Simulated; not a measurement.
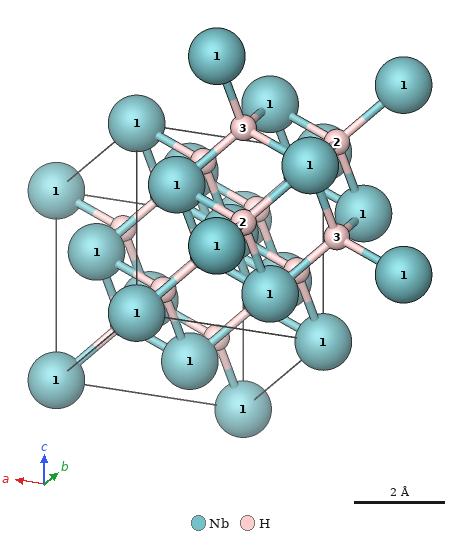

This is solid NbH2 (set up in Fm-3m). Style: ball-and-stick. Shown: the conventional cell (4 times the calculation's cell), repeated 1 × 2 × 1 with one cell outlined, from a free direction. Lengths and directions refer to the drawn axes.

Level of theory: DFT PBE, scalar-relativistic, plane waves, PAW. (plane-wave cutoff 420 eV; occupations gaussian; smearing width 0.1 eV; no spin polarisation) The k-mesh is chosen for each cell (16×16×16, 18×18×18).

Now this is done to it. Every niobium atom is replaced by vanadium, which gives VH$_{2}$. Cell and atoms are relaxed again (to zero pressure within 0.1 GPa, forces under 0.01 eV/Å).

Predict the response.

Answer. The volume per atom goes from 7.90 to 6.22 Å³. The volume changes by −21.3 %, with a = b = c 4.560 → 4.210 Å (−7.7 %). The space group stays Fm-3m (No. 225).

Drawn alike, the variant:

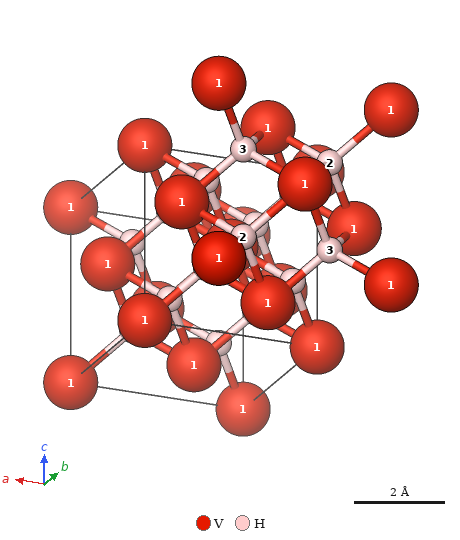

Of two of the runs behind this (PBE cell relaxation; inputs of 3 atoms), the shorter took 3.1 s of wall time and the longer 5 s, on 1 to 4 threads of Arm Neoverse V1 (where recorded). Some hosts were shared with other jobs. The program was a development build.
